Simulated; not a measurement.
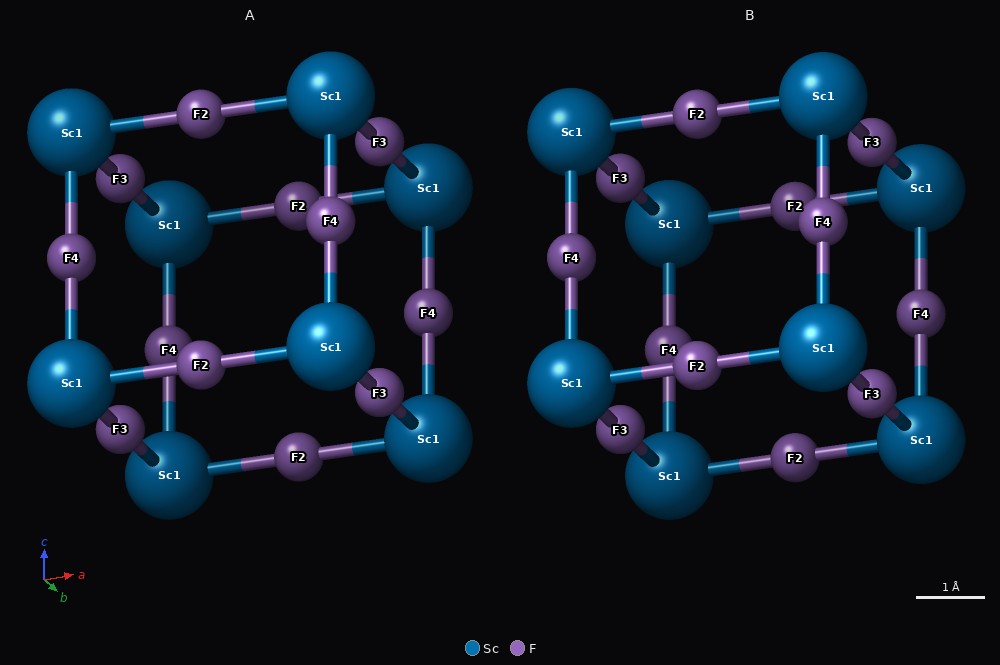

Two geometries of a crystal of ScF$_{3}$ (set up in Pm-3m): one is the relaxed structure, the other was perturbed away from it. The picture is a ball-and-stick view of the cell of the calculation, seen from a free direction.

Computed with DFT r2SCAN, scalar-relativistic, plane waves, PAW. (plane-wave cutoff 500 eV; k-point mesh 6 × 6 × 6; occupations gaussian; smearing width 0.02 eV; no spin polarisation)

Question: Which one is perturbed?

Answer: Structure A is the perturbed one. Uniaxial strain along a, +3.0 %, is applied. The b and c axes and the atoms are relaxed. The drawn cell changes as follows: a 4.030 → 4.151 Å (+3.0 %), b = c 4.030 → 4.023 Å (−0.2 %); the volume changes by +2.6 %. No atom moves by more than 0.005 Å relative to the cell. Near-neighbour distances before and after: F–Sc 2.015 → 2.011 to 2.076 Å. The space group (tolerance 0.01 Å) goes from Pm-3m (No. 221) to P4/mmm (No. 123). The energy rises by 10.6 meV per atom. The pressure goes from 0.0 to −2.2 GPa. The principal stresses (compression positive) are −6.6 GPa along a and none across it.

Wall times with 4 atoms in the input, where recorded: r2SCAN single point, 7.1 s; r2SCAN cell relaxation, 65 s. They ran on one thread of Arm Neoverse N1. Each time covers all that its run computed. The hosts were shared with other jobs. The program was a development build.
